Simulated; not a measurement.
Run report: Hf16BO31, single-point calculation (part 1 of 2)

Hf16BO31 (defect cell, 48 atoms in the cell), computed with DFT PBE, scalar-relativistic, plane waves, PAW, spin-polarised.

The structure derives from a Materials Project entry.

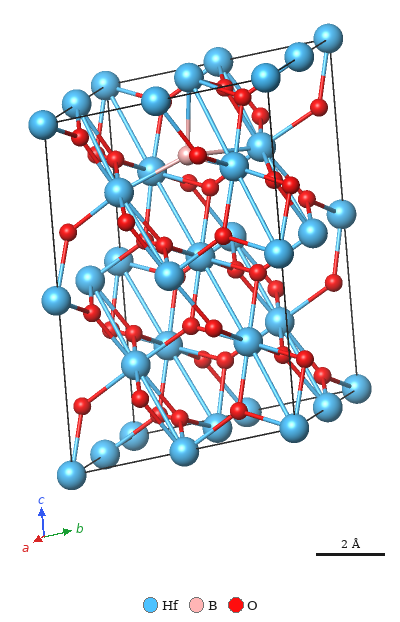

**Figure 1.** The structure as given in the input (ball-and-stick view of the cell of the calculation, seen slightly off an axis). An atom can appear more than once, as a periodic image.

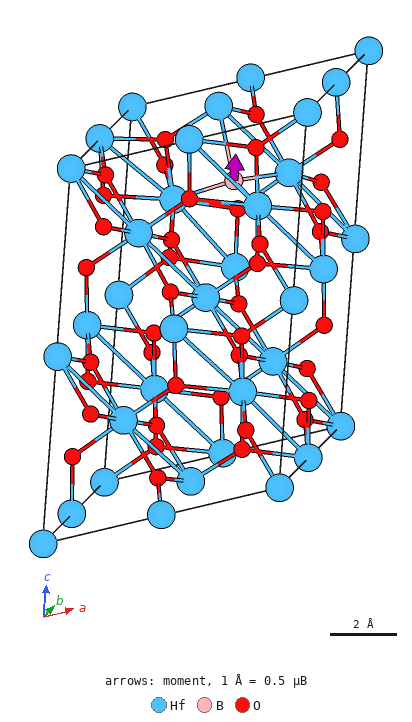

**Figure 2.** Magnetic moments of the sites as pink arrows (ball-and-stick view of the cell of the calculation, seen slightly off an axis); small moments hardly show. The run is collinear, so the axis drawn is arbitrary. Site moments: B17 (0.42 μB); Hf6 (0.05 μB). They are counted near the atoms and needn't add up to the moment of the cell. Atoms are counted from 1 in the order of the input.

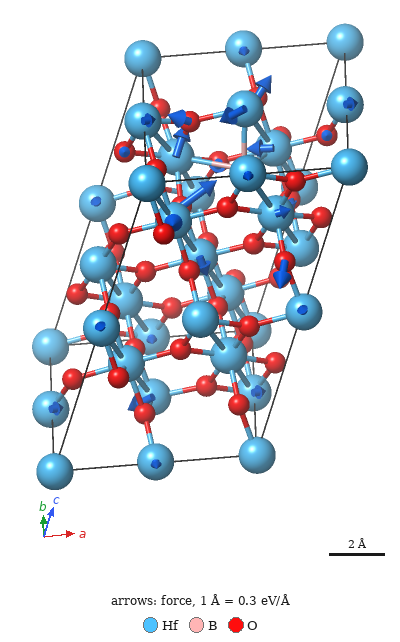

**Figure 3.** Forces on the atoms as blue arrows (ball-and-stick view of the cell of the calculation, seen at an oblique angle); the smallest are left out. The largest act on O43 (0.49 eV/Å); Hf11 (0.39 eV/Å); Hf3 (0.39 eV/Å); O41 (0.37 eV/Å), among others. Atoms are counted from 1 in the order of the input and aren't labelled in the picture. The geometry is not a stationary point of this energy.

The input and output of the run follow.

**Input**
```yaml
crystal:
  lattice:
    - [-4.813533, -4.813533, 3.205415]
    - [-4.813533, 4.813533, 3.205415]
    - [-9.627066, 0.0, -6.410831]
  atoms:
    - { symbol: Hf, position: [0.0037619304, -0.0033712166, 1.62604e-05] }
    - { symbol: Hf, position: [0.2544737833, 0.2432809678, 0.7500790044] }
    - { symbol: Hf, position: [0.4940571858, 0.5094777797, 0.0090573902], spin: 0.05 }
    - { symbol: Hf, position: [0.5021328826, 0.4981649849, 0.4993739709] }
    - { symbol: Hf, position: [0.7501372049, 0.7509212263, 0.2507022313] }
    - { symbol: Hf, position: [0.7581602972, 0.7538473828, 0.7516174366], spin: 0.05 }
    - { symbol: Hf, position: [0.0070625808, -0.007289733, 0.4990873818] }
    - { symbol: Hf, position: [0.2480632875, 0.2504766511, 0.2510165097] }
    - { symbol: Hf, position: [0.7607655735, 0.2371783537, 0.7476906964], spin: 0.02 }
    - { symbol: Hf, position: [0.0005903807, 0.4986259553, 0.500816153] }
    - { symbol: Hf, position: [0.2737708012, 0.7394435979, 0.7553262416], spin: -0.02 }
    - { symbol: Hf, position: [0.2496000655, 0.7514619946, 0.251707583] }
    - { symbol: Hf, position: [0.5010501287, 0.0059081971, 0.0018168138] }
    - { symbol: Hf, position: [0.4966286767, 0.0014733434, 0.4985704253] }
    - { symbol: Hf, position: [0.7531072039, 0.2468848677, 0.2521879203] }
    - { symbol: Hf, position: [-0.0055507661, 0.5002117674, -0.0010780955] }
    - { symbol: B, position: [0.5848141358, 0.5020518825, 0.7980401668], spin: 0.42 }
    - { symbol: O, position: [0.9188580113, 0.7277175564, 0.575082235], spin: 0.01 }
    - { symbol: O, position: [0.1665039882, 0.9777412115, 0.8237230062] }
    - { symbol: O, position: [0.1704605023, 0.9809790392, 0.3235081621] }
    - { symbol: O, position: [0.4182116983, 0.2338890414, 0.0749456144], spin: 0.01 }
    - { symbol: O, position: [0.4129122743, 0.2335911778, 0.5710666427] }
    - { symbol: O, position: [0.6696329193, 0.4804560199, 0.3233854264] }
    - { symbol: O, position: [0.9119337379, 0.7313729529, 0.0746163734] }
    - { symbol: O, position: [0.7715455202, 0.0874875384, 0.9260134515] }
    - { symbol: O, position: [0.0190015153, 0.3330723553, 0.678469621] }
    - { symbol: O, position: [0.2541683511, 0.5939757723, 0.9417628383], spin: -0.03 }
    - { symbol: O, position: [0.2700773024, 0.5824724622, 0.425724287] }
    - { symbol: O, position: [0.518940135, 0.8319663003, 0.1768269433] }
    - { symbol: O, position: [0.5247099188, 0.8565602277, 0.6738347263], spin: -0.02 }
    - { symbol: O, position: [0.7718528663, 0.0777408211, 0.4257206543] }
    - { symbol: O, position: [0.0201872058, 0.3316491246, 0.175034533] }
    - { symbol: O, position: [0.4851351259, 0.1527134379, 0.8220140778], spin: 0.05 }
    - { symbol: O, position: [0.7350273562, 0.4093873429, 0.5700730056], spin: 0.05 }
    - { symbol: O, position: [0.9885271784, 0.6648375085, 0.8209876784], spin: -0.01 }
    - { symbol: O, position: [0.9794739836, 0.6696470225, 0.326066862] }
    - { symbol: O, position: [0.2339002681, 0.9166647556, 0.0735968746] }
    - { symbol: O, position: [0.2318530604, 0.9101280402, 0.5788509494] }
    - { symbol: O, position: [0.4818761397, 0.1702282854, 0.3221698299] }
    - { symbol: O, position: [0.72777006, 0.414452921, 0.0750376837], spin: -0.01 }
    - { symbol: O, position: [0.8352537029, 0.0195778061, 0.6710953601], spin: 0.02 }
    - { symbol: O, position: [0.08450615, 0.2655571673, 0.4279382304] }
    - { symbol: O, position: [0.3315626511, 0.5166647898, 0.6758283861], spin: -0.01 }
    - { symbol: O, position: [0.3258822942, 0.5193099976, 0.181674662], spin: 0.02 }
    - { symbol: O, position: [0.5945913845, 0.7681916493, 0.9293210115], spin: 0.01 }
    - { symbol: O, position: [0.5802743601, 0.7688390719, 0.4267652668] }
    - { symbol: O, position: [0.8343748631, 0.0192520301, 0.1751005583] }
    - { symbol: O, position: [0.0875519137, 0.2680310912, 0.925912342] }
magnetization:
  spin_polarized: true
basis:
  ecutwfc: 420
  fft_grid_basis: typed
kpoints:
  mp_grid: { grid: [2, 2, 1] }
hamiltonian:
  xc: pbe
  pseudopotentials: { kind: paw }
scf:
  occupations: { method: gaussian, width: 0.05 }
  n_extra_bands: 18
output:
  forces: true
  stress: false
  eigenvalues: true
  bader: false
  write_density: false
  volumetric_format: npy
  populations: true
  band_densities:
    - { e_range: [-0.89, -0.28] }
    - { e_range: [0.28, 0.89] }
    - { e_range: [-0.68, -0.26] }
    - { e_range: [0.26, 0.75] }
  dos:
    e_range: [-30, 8]
    de: 0.02
    method: { smearing: { sigma: 0.03, scheme: gaussian } }
    projected: { site_lists: { B: [B], Hf: [Hf], O: [O] } }
checkpoint:
  read: start.run
  write: ck
  compress: false
  write_wavefunctions: false
  write_every: 100000
```

Command:
```bash
dft run input.yaml --threads 4 --pin off --max-ram 10240MiB --backend cpu --events-out ev --progress --plain --runs-dir out
```

**What the program printed**
```
Warning: the band count 321 (scf.n_extra_bands) hosts the net moment |M| = 0.6100 μB (N_el = 605) but caps the reachable moment at 2·n_bands − N_el = 37.0000 μB, below the 364 bands that the automatic rule leaves for it — a moment growing past the seed, or the majority channel's smearing tail, pins there with fewer empty majority states than that count leaves; raise or omit scf.n_extra_bands unless the cap is intended
Warning: checkpoint.read: spin seed differs: saved 75154ec44fcc…, current d59ce08d9bdf…; the loaded state replaces the seed-built initial guess (but the starting_ns of a DFT+U solve that opens without the state's occupation matrices), so the run may converge into the producing seed's basin, or, where the symmetry group that follows from this deck's starting moments and starting_ns does not hold the saved magnetisation, lose that magnetisation at its first build. Where atoms have moved since the state was saved, this difference can also decide whether moments are moved with them. A self-consistent run of this deck without the state starts from its starting moments and, under a DFT+U term, its starting_ns
scf.n_extra_bands = 18 over 303 filled bands (N_el = 605.0): the run solves 321 bands
Engine: dft, aarch64-unknown-linux-gnu
Pseudopotentials: kind: paw
Pseudopotential: Hf, paw, valence charge 26, recommended cutoff 420 eV (normal), Hf.paw
Pseudopotential: B, paw, valence charge 3, recommended cutoff 420 eV (normal), B.paw
Pseudopotential: O, paw, valence charge 6, recommended cutoff 420 eV (normal), O.paw
Functional definition: PBE
  parameter kappa = 0.804
  parameter beta = 0.06672455060314922
  exchange = pbe_x(kappa = kappa, mu = beta*pi^2/3)
  correlation = pbe_c(beta = beta)
Crystal: 48 atoms, lattice volume = 594.158 Å³
Basis set: ecut = 420 eV, 11539 PW (Γ), exchange–correlation on 108×108×160 points (8 copies of the dense FFT grid, shifted against one another)
Bands: 321, of which v1, the nominal top of the filled ones, is band 303 counted from 1 (302 counted from 0)
Symmetry: 1 space group operations
Space group: P1 (ITA 1), of the structure as read, at distance tolerance 8.4e-5 Å
Magnetic group: BNS 1.1 (UNI 1), of the structure as read, at distance tolerance 8.4e-5 Å
k-points: 4
Non-local potential: Hf, projectors of the file, l = 0: 3, l = 1: 2, l = 2: 2, l = 3: 3
Non-local potential: B, projectors of the file, l = 0: 2, l = 1: 2, l = 2: 1
Non-local potential: O, projectors of the file, l = 0: 2, l = 1: 2, l = 2: 1
PAW form: soft (Blöchl's): semilocal exchange-correlation on the pseudo side does not see the compensation charge
PAW one-centre angular grid: Hf, 590 points (default); XC on 64 Gauss nodes
PAW one-centre angular grid: B, 110 points (default); XC on 64 Gauss nodes
PAW one-centre angular grid: O, 110 points (default); XC on 64 Gauss nodes
Initial density: read from a saved state, or passed on in memory by an earlier SCF of this step, an earlier step, the calling program or the single point that the run made first
Stability of the state it starts from, as read at its close in the collinear treatment: not read negative (Ritz values of 1 − χ₀K, real part plus size of imaginary part, from 0.24 to 0.53, by its mixing steps under no symmetry); its run was given moments
Starting moments: Σ|m| = 0.81 μB on 17 of 48 sites; this step starts from the density that it was given
Initial wavefunctions: pseudopotential atomic-orbital guess
Functional: x = pbe(κ = 0.804, μ = 0.2195149727645171), c = pbe(β = 0.06672455060314922)
iter 1 solved again at ethr=8.36e-8 eV; its pass at ethr=3.10e-3 eV (dr2=5.06e-4 eV) is discarded
SCF iter   1: F=—  HF=-269365.347155 eV  |F-HF|=—  |Δ(HF+E_count)|=         —  Δρ=6.14e-7 (↑5.84e-7 ↓6.14e-7)  dr2=6.37e-9  dr2_m=2.51e-10  M=1.000 μB ∫|m|=1.955 μB  β_m=0.30  ethr=8.36e-8  ⟨swp⟩=3.1  Hψ=16277  notcnv=0
eigensolver tolerance schedule: the retry pair's looser diagonalisation over-reported the residual by 79374.43 of it (diagonalisation noise at an unbounded share of the residual, at the tolerance the schedule requests for it); recorded, not acted on — ethr = c·dr2/N_el stays at c = 1.0e-1
preconditioner: auto → Resta (q_TF=auto, 2.737 Å⁻¹)  ε∞=6.1  [insulator: Δε(μ)=0.581 eV  Ē_g=16.180 eV  σ=0.050 eV  W_gap=1.00  n_scr=206 (ndim 8)  ℏωp=36.5 eV  f_vac=0.081  D(μ)=0.00/eV (n_scr^D=0)  ε∞_Penn≈6.1]
spin=Collinear: Resta preconditioning applied to the charge; magnetization (m = ρ↑ − ρ↓) channel mixes plain (no charge-response kernel on spin).
SCF iter   2: F=—  HF=-269365.348189 eV  |F-HF|=—  |Δ(HF+E_count)|=   1.03e-3  Δρ=2.90e-7 (↑2.57e-7 ↓2.90e-7)  dr2=9.58e-10  dr2_m=2.20e-10  M=1.000 μB ∫|m|=1.955 μB  β_m=0.36  ethr=1.05e-12  ⟨swp⟩=8.0  Hψ=12540  notcnv=0
SCF iter   3: F=-269365.348189 eV  HF=-269365.348189 eV  |F-HF|=3.49e-10  |Δ(HF+E_count)|=  1.75e-10  Δρ=2.27e-7 (↑2.08e-7 ↓2.27e-7)  dr2=4.47e-10  dr2_m=1.81e-10  M=1.000 μB ∫|m|=1.955 μB  ethr=1.00e-12  ⟨swp⟩=2.0  Hψ=6141  notcnv=0
SCF 1 converged in 3 iterations: F = -269365.348189 eV  dr2 = 4.47e-10
  greatest PAW one-centre occupation: 0.999 electrons in one spin orbital (limit 2), on the Hf atom at site 11 (counted from 0), in its partial waves of l = 0
NSCF: frozen V_eff on 4 k-points
SCF converged after 3 iterations
Magnetization: 1.0000 μB (303.0000 up, 302.0000 down)
Absolute magnetization: 1.9755 μB (∫|ρ↑−ρ↓|, with the PAW one-centre terms)
Spin contamination: 0.7458 ħ² per cell (⟨S²⟩ above its minimum at these occupations)
Per-site moments (μB) at R_I (Å): [(7.650763190357174e-5, 0.8530518585547763), (0.0006933348384285511, 0.8513260334548745), (0.04777633190530852, 0.8402288555981005), (0.0004946146118970411, 0.8531886006133448), (1.8869138134690554e-5, 0.8548494944742365), (0.05070104578350551, 0.8434849976147759), (0.0011042284609945534, 0.8484386755420437), (0.0018495537816432444, 0.8521632934222155), (0.02352296039877555, 0.8262417351358069), (0.0012936195216095487, 0.8520991288478819), (-0.023754993730186746, 0.8510266727624757), (0.00092579818429885, 0.8464095451153912), (0.002555031797483309, 0.845967943138921), (-0.001979784768278537, 0.8456838834813468), (-0.0004281089095424061, 0.8510720825466708), (-0.0020680654987331576, 0.8465751422176473), (0.42376144276767325, 0.9529643019500311), (0.005327854641377055, 0.8520991288478819), (0.0006429263690946002, 0.8546631363525914), (0.0004973829662373683, 0.8464095451153912), (0.009023716650492045, 0.845967943138921), (-0.0009901272013111697, 0.8531886006133448), (0.0007383787382262368, 0.8565564194459739), (-0.000898549255698459, 0.8548494944742365), (0.001978267861403489, 0.84721563954821), (0.0013660692998626093, 0.8435061449573844), (-0.02765534213535968, 0.8465751422176473), (0.001064014105288215, 0.8541266407037529), (-2.8517341858765198e-5, 0.8568970556891381), (-0.02294465599432729, 0.8456838834813468), (0.00030434121500604413, 0.8510720825466708), (-0.00021112377082465212, 0.8533976462198988), (0.04788094293957412, 0.8513260334548745), (0.04754652020852202, 0.8540196939014411), (-0.009157745625545792, 0.8434849976147759), (0.0007616390196131701, 0.855781154933636), (0.0003021395673959969, 0.8530518585547763), (-0.0015919564900771655, 0.8555423362454601), (-0.001014734852480092, 0.8568665003452363), (-0.009449057537698837, 0.8455392903879294), (0.019135542727547285, 0.8262417351358069), (0.001823086851887008, 0.8562894912242716), (-0.00918866706636376, 0.8510266727624757), (0.022081682063551086, 0.8402288555981005), (0.01479522283738092, 0.8522973261073108), (5.630808920679779e-5, 0.8555532159159565), (-0.00014667809167939324, 0.8558085611265167), (3.385520154079715e-5, 0.8588900289673407)]
Free energy (F): -269365.348189 eV
Harris-Foulkes:  -269365.348189 eV  (|F-HF|=3.49e-10)
Internal energy: -269365.348189 eV  (E = F + TS)
E sigma→0 (E₀):  -269365.348189 eV
Fermi energy:    14.883201 eV
--- Per-component energies (eV) ---
  E_band       = -784.830072
  E_kinetic    = 12243.464058
  E_local      = -103514.010827  (includes V_loc(G=0)·N_el)
  E_nonlocal   = -18376.617409
  E_hartree    = 47211.614346
  E_xc         = -7123.648859
  E_vxc        = -7219.972111  (∫ρ·V_xc dr)
  E_paw        = -115829.993684  (= ΣΔE_a)
  E_vpaw       = 21659.000557  (= ΣTr[D̂ρ^β])
  E_aug_tail   = 0.077646  (compensation charges beyond the density's cutoff)
  E_ewald      = -83976.233459
  E_smearing   = -0.000000  (= −TS)
  E_closure    = -0.000000  (closes the sum)
  Σ components = -269365.348189   (vs F -269365.348189, Δ=0.00e0)
```

Cost: the run behind this (48 atoms in its input, 3 SCF iterations) took 2.7 min on 4 threads of Arm Neoverse V2, with a peak memory of 5.1 GiB. The machine was shared, so the time is rough. The program was a development build.
